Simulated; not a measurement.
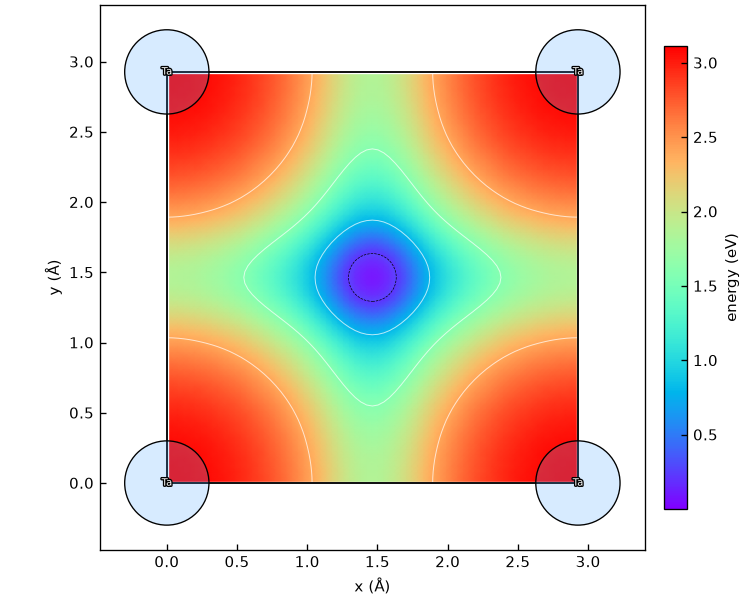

CH on a Ta(100) slab cut from the Fm-3m phase, its upper half relaxed before the scan (12 atoms of substrate and one adsorbate in a 2 × 2 cell). 
- CH is moved over the surface cell; relaxed at each place: the height of the adsorbate's atoms; substrate rigid; the origin of the map has the adsorbate above Ta9.
- Places are given modulo a cell vector. The map is drawn in real space over the plane of the surface.
- The grid has 6 × 6 points; 10 points were computed and 26 follow by symmetry.
- Places are given in fractions of the 1 × 1 surface cell.
- Energies: eV, counted from the lowest grid point.
- This map comes from an electronic-structure code, DFT LDA, scalar-relativistic, plane waves, PAW. Settings: cutoff 420 eV, k-mesh 5×5×1, gaussian smearing 0.1 eV, spin-polarised.

The picture shows a smooth colour map with a few white contour lines, labelled circles for the atoms of the top layer and small ones for the second layer, the outline of one cell of the plane. Between grid points the surface is interpolated.

The lowest grid point is at a fourfold hollow over a second-layer Ta atom, (3/6, 3/6) of the cell vectors. It is the only kind of minimum in the scanned range. The highest grid point, the top site over a surface Ta atom, (0/6, 0/6) of the cell vectors, lies 3.11 eV above the lowest. On the interpolated surface the easiest way out of the lowest well to its copy in the next cell or period passes a barrier of about 1.9 eV.

The system is changed to CH on an Al(100) slab cut from the Fm-3m phase, its upper half relaxed before the scan (12 atoms of substrate and one adsorbate in a 2 × 2 cell); all else is set up alike.

How does the landscape change?

Answer. The lowest place stays at a fourfold hollow over a second-layer Al atom, (3/6, 3/6) of the cell vectors. The span from the lowest to the highest grid point shrinks from 3.11 to 2.87 eV. The easiest pass out of the lowest well goes from about 1.9 to about 1.1 eV on the interpolated surfaces.

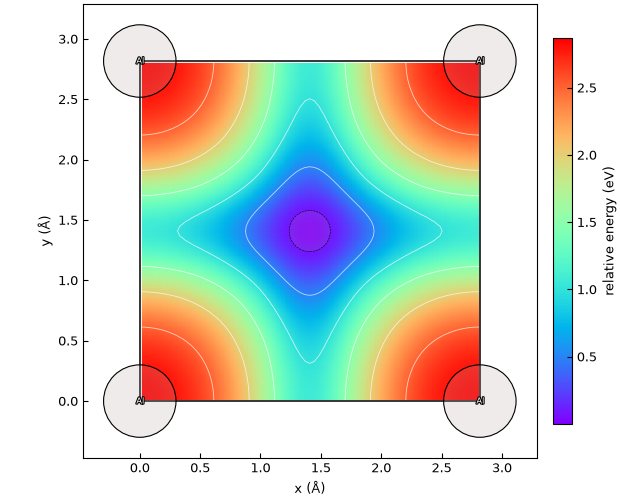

The map after the change, on a colour scale of its own. Drawn: a smooth colour map with a few white contour lines, labelled circles for the atoms of the top layer and small ones for the second layer, the outline of one cell of the plane. Between grid points the surface is interpolated.

PAW datasets: the set soft_1.

Cost: of two timed runs behind this (inputs of 14 atoms), the shorter took 29 min of wall time and the longer 46 min, on 1 to 4 threads of Arm Neoverse N1 or Arm Neoverse V2. Launch command of the longer: `dft run input.yaml --threads 4 --pin off --max-ram 12288MiB --backend cpu --events-out ev --progress --plain --runs-dir out`. The hosts were shared, and the program was a development build.
